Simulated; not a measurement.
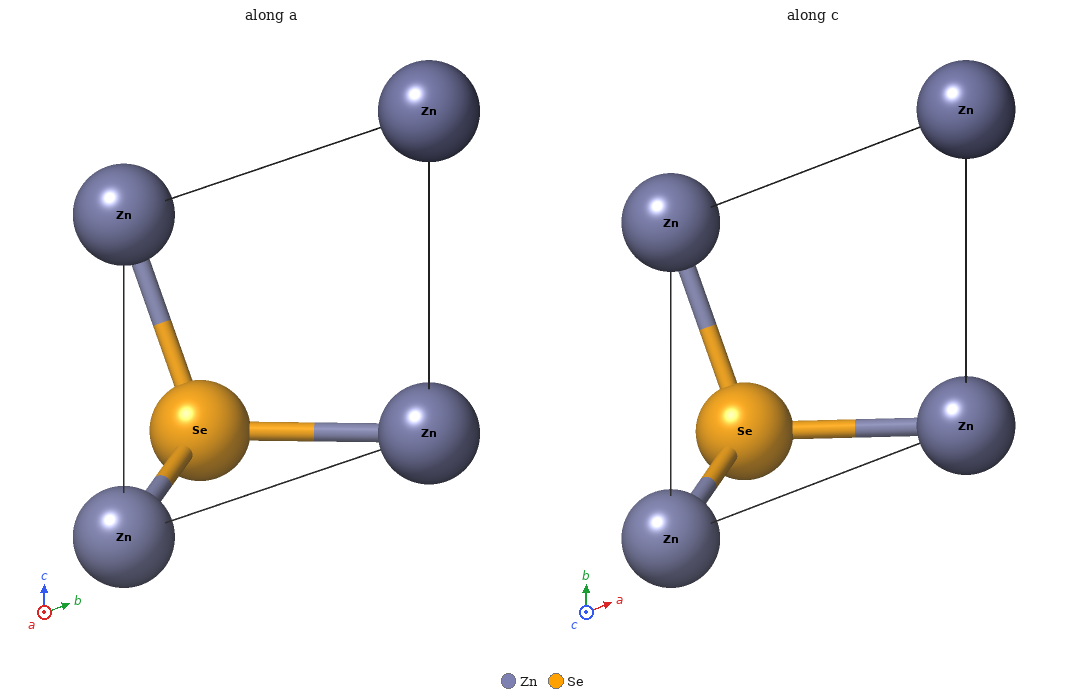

Crystal structure, ball-and-stick style, seen along the a axis and along the c axis. Atoms at the boundary of the simulation cell (the box) are drawn once for each face, edge or corner they touch.

Input deck:
```yaml
crystal:
  lattice:
    - [0.0, 2.7556659633, 2.8324246719]
    - [2.7556659633, 0.0, 2.8324246719]
    - [2.7556659633, 2.7556659633, 0.0]
  atoms:
    - { symbol: Zn, position: [0.0, 0.0, 0.0] }
    - { symbol: Se, position: [0.25, 0.25, 0.25] }
kpoints:
  mp_grid: { grid: [8, 8, 8] }
  band_path:
    path:
      - [0.0, 0.0, 0.0]
      - [-0.5, -0.5, 0.0]
      - [-0.375, -0.375, 0.25]
      - [-0.375, 0.0, 0.375]
      - [0.0, 0.0, 0.5]
      - [-0.5, -0.25, 0.25]
    npoints: 1
hamiltonian:
  xc: pbe
scf:
  occupations: { method: fermi_dirac, width: 0.02 }
  n_extra_bands: 4
output:
  forces: true
  stress: true
  eigenvalues: true
```
Run as:
```sh
dft run input.yaml --threads 4 --pin off --max-ram 5529MiB --backend cpu --events-out ev --progress --plain --runs-dir out
```

The numbers come from an electronic-structure code, DFT, PBE, plane waves, PAW, using a basis cut at 420 eV, Brillouin-zone sampling on an 8×8×8 mesh, Fermi-Dirac smearing of 0.02 eV, no spin polarisation.

> Does it come out as a metal, or with a gap?

A semiconductor at this level, with a gap of 1.48 eV, direct.

> What is the pressure at this volume?

The computed pressure is 6.3 GPa (compressed: it would expand).

Starting structure: a structure based on an entry of the Crystallography Open Database. The cell was then strained or its atoms displaced on purpose. It went into a calculation with the program.

At this level of theory the cell isn't at rest (compressed, at 6 GPa), so its distances can differ from those at equilibrium, the more so the softer the solid.

Cost: the PBE single point behind this (2 atoms in its input) took 1.2 s (wall time) on 4 threads of Arm Neoverse V2, with a peak memory of 0.37 GiB. The host was shared with other jobs. The program was a development build.
